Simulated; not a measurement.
System: TiPt₃, space group Pm-3m (No. 221).

The given structure:
```cif
data_structure
_symmetry_space_group_name_H-M 'P 1'
_symmetry_Int_Tables_number 1
_cell_length_a 3.8970
_cell_length_b 3.8970
_cell_length_c 3.8970
_cell_angle_alpha 90.000
_cell_angle_beta 90.000
_cell_angle_gamma 90.000
_cell_volume 59.18
loop_
_atom_site_label
_atom_site_type_symbol
_atom_site_fract_x
_atom_site_fract_y
_atom_site_fract_z
_atom_site_occupancy
Ti1 Ti 0.00000 0.00000 0.00000 1
Pt1 Pt 0.00000 0.50000 0.50000 1
Pt2 Pt 0.50000 0.00000 0.50000 1
Pt3 Pt 0.50000 0.50000 0.00000 1
```

How it was computed, with an electronic-structure code: periodic Kohn-Sham DFT of a crystal at fixed atoms, scaled to the stated factor times the given cell; pressure positive in compression. Level: PBEsol.

method frozen-core PAW; relativity scalar; k mesh 9×9×9; occupations Fermi–Dirac; smearing width 0.05 eV; wave cutoff 420 eV; PAW set soft_2.

V(given) is 14.80 Å³/atom.

Predict the pressure and largest field gradient Vzz against V/V(given). The V/V(given) takes the values 0.94, 0.98, 1.00, 1.01, 1.04.

The pressure falls from 19.9 GPa at V/V(given) 0.94 to −9.0 GPa at 1.04, and changes sign near 1.00. The largest field gradient Vzz rises from −8.039 1e21 V/m² at V/V(given) 0.94 to −7.416 1e21 V/m² at 1.04. The volume at zero pressure from a fit of the pressures is 14.8 Å³/atom. The bulk modulus from that fit is 267 GPa.

```csv
V/V(given),pressure (GPa),largest field gradient Vzz (1e21 V/m²)
0.94,19.9,-8.039
0.98,6.2,-7.751
1.00,0.5,-7.631
1.01,-2.1,-7.573
1.04,-9.0,-7.416
```

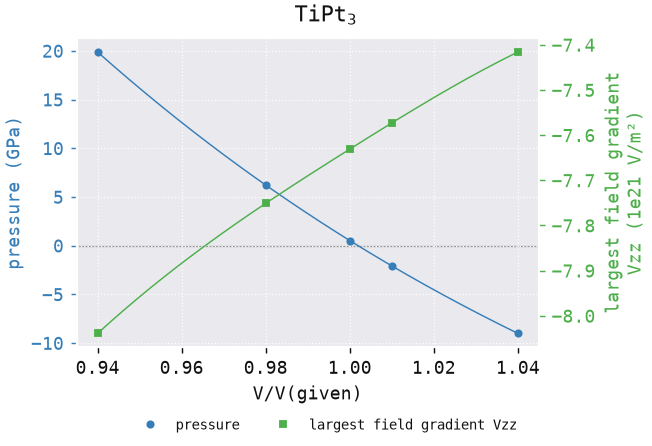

Keep in mind: PAW files made with PBE; field gradient without spin-orbit coupling on heavy atoms; no gap: field gradients move with the k mesh; no spin-orbit coupling on heavy atoms.

Cost: 5 timed runs behind this (inputs of 4 atoms) took 3.2 to 18 s of wall time each (median 3.4 s), on one thread of Intel Xeon 6975P-C (Granite Rapids). Launch command: `dft run input.yaml --threads 1 --pin off --max-ram 4096MiB --backend cpu --events-out ev --progress --plain --runs-dir out`. The hosts were shared, so the times are rough. The program was a development build.
